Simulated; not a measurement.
# Mending a single-point calculation on Ti$_{3}$Al$_{5}$

System: Ti$_{3}$Al$_{5}$ (P1, 8 atoms in the cell, total charge +6).
Method of run A: DFT, PBEsol, plane waves, PAW, no spin polarisation.

The structure derives from a Materials Project entry. Some settings of this run were made unusual or wrong on purpose. Text and figures count atoms from 1; the logs count them from 0 in places.

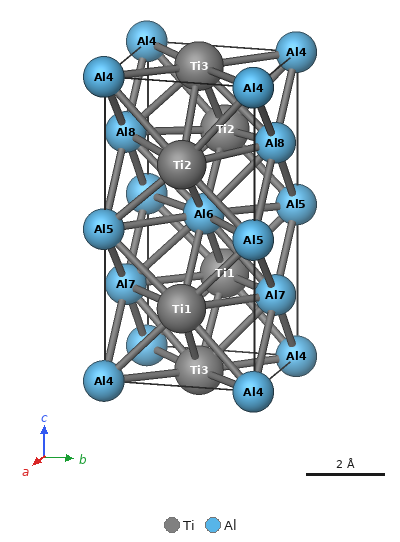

The structure (ball-and-stick view of the cell of the calculation, seen slightly off an axis; atoms are numbered from 1 in the order of the input). An atom can appear more than once, as a periodic image.

### The input, run A
```yaml
crystal:
  lattice:
    - [3.8854354518, 0.0, 0.0]
    - [0.0, 4.0017892621, 0.0]
    - [0.0, 0.0, 8.052437224]
  atoms:
    - { symbol: Ti, position: [0.0028934713, 0.5122497456, 0.2555673745] }
    - { symbol: Ti, position: [0.0097099727, 0.5161225811, 0.7295111202] }
    - { symbol: Ti, position: [0.505767419, 0.4865894566, -0.0058420201] }
    - { symbol: Al, position: [0.0357203066, 0.0021983963, 0.0032966034] }
    - { symbol: Al, position: [-0.0149543292, -0.0128790928, 0.4958860918] }
    - { symbol: Al, position: [0.5073247668, 0.5180909206, 0.5093688011] }
    - { symbol: Al, position: [0.4694040071, -0.0125907467, 0.2550449238] }
    - { symbol: Al, position: [0.4841343857, -0.0097812606, 0.7571671052] }
basis:
  ecutwfc: 420
kpoints:
  mp_grid: { grid: [10, 10, 6] }
hamiltonian:
  xc: pbesol
scf:
  occupations: { method: gaussian, width: 0.15 }
  max_iter: 50
output:
  forces: true
  eigenvalues: true
  stress: true
total_charge: 6
```

Launched with:
```bash
dft run input.yaml --threads 2 --pin off --max-ram 5120MiB --backend cpu --events-out ev --progress --plain --runs-dir out
```

Hardware: 2 threads of Arm Neoverse V2, 24 GiB of memory available, shared host.

### Output, shortened to warnings, some set-up lines, iterations and results (run A)
```
Basis set: ecut = 420 eV, 2447 PW (Γ), exchange–correlation on 54×54×108 points (8 copies of the dense FFT grid, shifted against one another)
Symmetry: 1 space group operations
k-points: 304 of 600 (time reversal used)
Initial density: superposition of atomic densities (neutral atoms scaled as one to the charged cell's electrons: chi_scale 0, normalization atom), corrected by the library's trained network
[...]
SCF iter   1: F=—  HF=-10221.270716 eV  |F-HF|=—  |Δ(HF+E_count)|=         —  Δρ=6.47e-1  dr2=8.94e2  ethr=1.77e-3  ⟨swp⟩=5.6  Hψ=40821  notcnv=0
SCF iter   2: F=—  HF=-10125.437622 eV  |F-HF|=—  |Δ(HF+E_count)|=    9.58e1  Δρ=2.39e-1  dr2=1.22e2  ethr=1.77e-3  ⟨swp⟩=8.6  Hψ=37563  notcnv=0  defer=46
SCF iter   3: F=—  HF=-10111.970724 eV  |F-HF|=—  |Δ(HF+E_count)|=    1.35e1  Δρ=1.16e-1  dr2=3.61e1  ethr=1.77e-3  ⟨swp⟩=5.2  Hψ=28633  notcnv=0  defer=532
SCF iter   4: F=—  HF=-10113.311537 eV  |F-HF|=—  |Δ(HF+E_count)|=    1.34e0  Δρ=2.35e-1  dr2=1.62e2  ethr=1.77e-3  ⟨swp⟩=5.2  Hψ=31931  notcnv=0  defer=461  recentre
SCF iter   5: F=—  HF=-10108.560223 eV  |F-HF|=—  |Δ(HF+E_count)|=    4.75e0  Δρ=6.03e-2  dr2=9.01e0  ethr=1.77e-3  ⟨swp⟩=5.5  Hψ=33076  notcnv=0  defer=375
[... 5 lines ...]
SCF iter  11: F=—  HF=-10107.428120 eV  |F-HF|=—  |Δ(HF+E_count)|=   4.54e-5  Δρ=4.03e-4  dr2=3.20e-4  ethr=1.91e-6  ⟨swp⟩=2.0  Hψ=11700  notcnv=0  defer=377
SCF iter  12: F=—  HF=-10107.428084 eV  |F-HF|=—  |Δ(HF+E_count)|=   3.63e-5  Δρ=2.42e-5  dr2=1.43e-6  ethr=7.10e-7  ⟨swp⟩=2.1  Hψ=11783  notcnv=0  defer=378
SCF iter  13: F=—  HF=-10107.428087 eV  |F-HF|=—  |Δ(HF+E_count)|=   3.36e-6  Δρ=1.10e-5  dr2=2.05e-7  ethr=3.18e-9  ⟨swp⟩=2.6  Hψ=16806  notcnv=0  defer=379
SCF iter  14: F=-10107.428087 eV  HF=-10107.428087 eV  |F-HF|=6.50e-9  |Δ(HF+E_count)|=   4.83e-8  Δρ=2.07e-6  dr2=7.67e-9  ethr=2.22e-10  ⟨swp⟩=13.1  Hψ=55474  notcnv=0
SCF 1 converged in 14 iterations: F = -10107.428087 eV  dr2 = 7.67e-9
SCF converged after 14 iterations
Free energy (F): -10107.428087 eV
Harris-Foulkes:  -10107.428087 eV  (|F-HF|=6.50e-9)
Internal energy: -10107.333800 eV  (E = F + TS)
E sigma→0 (E₀):  -10107.380943 eV
Entropy (-TS):   -0.094287 eV (-11.786 meV/atom)
Fermi energy:    9.455854 eV
--- Per-component energies (eV) ---
  E_band       = -554.549969
  E_kinetic    = 849.724662
  E_local      = -3485.828954  (includes V_loc(G=0)·N_el)
  E_nonlocal   = 60.153135
  E_hartree    = 1486.802303
  E_xc         = -433.578258
  E_vxc        = -440.708757  (∫ρ·V_xc dr)
  E_paw        = -5327.438497  (= ΣΔE_a)
  E_vpaw       = -511.492994  (= ΣTr[D̂ρ^β])
  E_aug_tail   = 0.000326  (compensation charges beyond the density's cutoff)
  E_ewald      = -3257.682367
  E_core_change = 0.513848  (= ΣΔE_core)
  E_smearing   = -0.094287  (= −TS)
  E_closure    = -0.000000  (closes the sum)
  E_deformation_potential = 115.994857  (in the stress; not in F)
  Σ components = -10107.428087   (vs F -10107.428087, Δ=0.00e0)
--- Forces (eV/Å), atoms counted from 1 ---
  atom   1  Ti    -0.59931003    -0.85377453    -0.26346226
  atom   2  Ti    -0.58626716    -0.93860460     1.86457240
  atom   3  Ti     0.54790025     0.34389200     0.33759183
  atom   4  Al    -1.45871956    -0.20307193    -0.25887894
  atom   5  Al     0.30411394     1.01419645     0.14864810
  atom   6  Al    -0.32130530    -0.72879243    -0.90221781
  atom   7  Al     1.24402295     0.70591538    -0.08712875
  atom   8  Al     0.86955831     0.66022847    -0.83912124
  max |Σ_I F_I| component: 1.12e-5 eV/Å
--- Stress (GPa, compression-positive) ---
       58.964647       1.166723      -0.345371
        1.166723      55.504628      -0.166114
       -0.345372      -0.166114      55.053900
  P = ⅓ Tr σ = 56.5077 GPa (565.077 kbar)
```

Q: Diagnose this run and give a change of the input that cures it.

A: A setting was made wrong on purpose: a charge that the system can't hold (`total_charge`). So large a charge makes the cell unphysical, and its energy depends on the uniform background. The run converged all the same; its numbers are those of the faulty input and shouldn't be used. The cell is charged and computed with a neutralising background, so its energy and pressure depend on the cell and aren't those of a real crystal.

A run of the same system that converges differs from this input as follows (lines with − go, lines with + come):
```diff
-  max_iter: 50
-total_charge: 6
```

### Output, shortened to warnings, some set-up lines, iterations and results (run B)
```
Basis set: ecut = 420 eV, 2447 PW (Γ), exchange–correlation on 54×54×108 points (8 copies of the dense FFT grid, shifted against one another)
Symmetry: 1 space group operations
k-points: 304 of 600 (time reversal used)
Initial density: superposition of atomic densities (neutral atoms: chi_scale 0, normalization atom), corrected by the library's trained network
[...]
SCF iter   1: F=—  HF=-10047.340471 eV  |F-HF|=—  |Δ(HF+E_count)|=         —  Δρ=7.36e-3  dr2=1.90e-1  ethr=1.77e-3  ⟨swp⟩=6.3  Hψ=46916  notcnv=0
SCF iter   2: F=—  HF=-10047.327754 eV  |F-HF|=—  |Δ(HF+E_count)|=   1.27e-2  Δρ=3.45e-3  dr2=5.09e-2  ethr=3.73e-4  ⟨swp⟩=1.0  Hψ=12768  notcnv=0
SCF iter   3: F=—  HF=-10047.323008 eV  |F-HF|=—  |Δ(HF+E_count)|=   4.75e-3  Δρ=4.98e-4  dr2=8.91e-4  ethr=9.97e-5  ⟨swp⟩=2.0  Hψ=10409  notcnv=0
SCF iter   4: F=—  HF=-10047.322868 eV  |F-HF|=—  |Δ(HF+E_count)|=   1.39e-4  Δρ=1.22e-4  dr2=2.76e-5  ethr=1.75e-6  ⟨swp⟩=2.0  Hψ=13209  notcnv=0
SCF iter   5: F=—  HF=-10047.322838 eV  |F-HF|=—  |Δ(HF+E_count)|=   3.05e-5  Δρ=4.45e-5  dr2=3.61e-6  ethr=5.41e-8  ⟨swp⟩=2.4  Hψ=17814  notcnv=0  defer=15
SCF iter   6: F=—  HF=-10047.322837 eV  |F-HF|=—  |Δ(HF+E_count)|=   5.97e-7  Δρ=1.38e-5  dr2=3.20e-7  ethr=7.07e-9  ⟨swp⟩=2.8  Hψ=18132  notcnv=0  defer=17
SCF iter   7: F=-10047.322837 eV  HF=-10047.322837 eV  |F-HF|=5.55e-9  |Δ(HF+E_count)|=   6.54e-8  Δρ=2.78e-6  dr2=9.53e-9  ethr=1.96e-10  ⟨swp⟩=9.1  Hψ=41317  notcnv=0
SCF 1 converged in 7 iterations: F = -10047.322837 eV  dr2 = 9.53e-9
SCF converged after 7 iterations
Free energy (F): -10047.322837 eV
Harris-Foulkes:  -10047.322837 eV  (|F-HF|=5.55e-9)
Internal energy: -10047.268019 eV  (E = F + TS)
E sigma→0 (E₀):  -10047.295428 eV
Entropy (-TS):   -0.054818 eV (-6.852 meV/atom)
Fermi energy:    10.663634 eV
--- Per-component energies (eV) ---
  E_band       = -472.710164
  E_kinetic    = 940.721799
  E_local      = -3510.213386  (includes V_loc(G=0)·N_el)
  E_nonlocal   = 83.667522
  E_hartree    = 1530.768683
  E_xc         = -490.985762
  E_vxc        = -515.299446  (∫ρ·V_xc dr)
  E_paw        = -5344.058691  (= ΣΔE_a)
  E_vpaw       = -533.121440  (= ΣTr[D̂ρ^β])
  E_aug_tail   = 0.000334  (compensation charges beyond the density's cutoff)
  E_ewald      = -3257.682367
  E_core_change = 0.513848  (= ΣΔE_core)
  E_smearing   = -0.054818  (= −TS)
  E_closure    = 0.000000  (closes the sum)
  Σ components = -10047.322837   (vs F -10047.322837, Δ=0.00e0)
--- Forces (eV/Å), atoms counted from 1 ---
  atom   1  Ti    -0.48822049    -0.94767830     0.71363693
  atom   2  Ti    -0.48433396    -1.04720766     0.62621551
  atom   3  Ti     0.34432527     0.84154989     0.30497579
  atom   4  Al    -1.17505773    -0.29454817    -0.25248881
  atom   5  Al     0.29058012     0.96458954     0.16149576
  atom   6  Al    -0.31607344    -0.66031916    -0.77481945
  atom   7  Al     1.09348226     0.59068652    -0.71385394
  atom   8  Al     0.73528332     0.55292119    -0.06516052
  max |Σ_I F_I| component: 1.47e-5 eV/Å
--- Stress (GPa, compression-positive) ---
        1.606032       1.100162      -0.230121
        1.100162       0.970116      -0.122017
       -0.230121      -0.122017       0.852662
  P = ⅓ Tr σ = 1.1429 GPa (11.429 kbar)
```

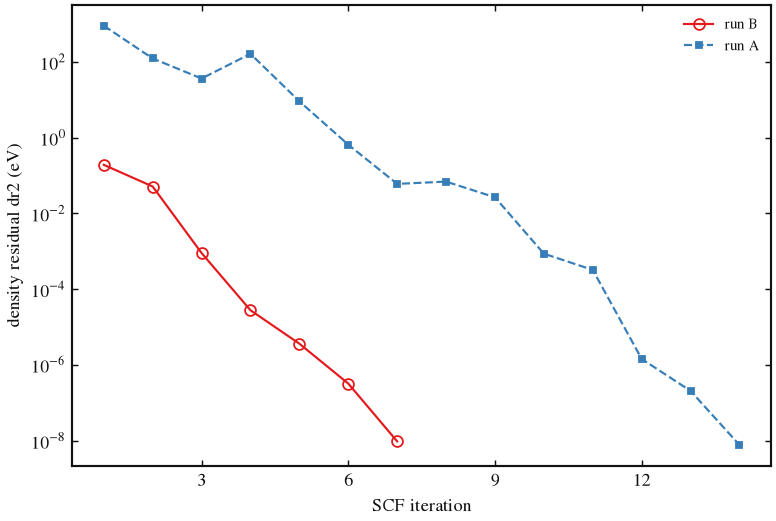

Convergence of the two runs: density residual dr2 against the SCF iteration. Run B takes 7 iterations in all, and run A takes 14.

### The two runs side by side

| quantity | run A | run B |
| --- | --- | --- |
| outcome | converged | converged |
| free energy per atom (eV) | −1263.4285 | −1255.9154 |
| energy per atom, smearing taken to zero (eV) | −1263.4226 | −1255.9119 |
| gap on the mesh (eV) | 0.00 | 0.00 |
| pressure (GPa) | 56.51 | 1.14 |
| largest force (eV/Å) | 2.168 | 1.433 |
| SCF iterations | 14 | 7 |
| irreducible k-points | 304 | 304 |
| plane waves at Γ | 2447 | 2447 |
| wall time (shared host) | 1.9 min | 55 s |

The total energies belong to different systems, so their difference says nothing on which is more stable or more accurate. The pressure goes from 56.51 to 1.14 GPa. The largest force goes from 2.168 to 1.433 eV/Å. A charged cell is computed with a uniform neutralising background, so its energy and pressure depend on the cell and aren't those of a real crystal. The SCF takes 7 iterations against 14. On the same kind of shared host run B took about 0.49 times as long.
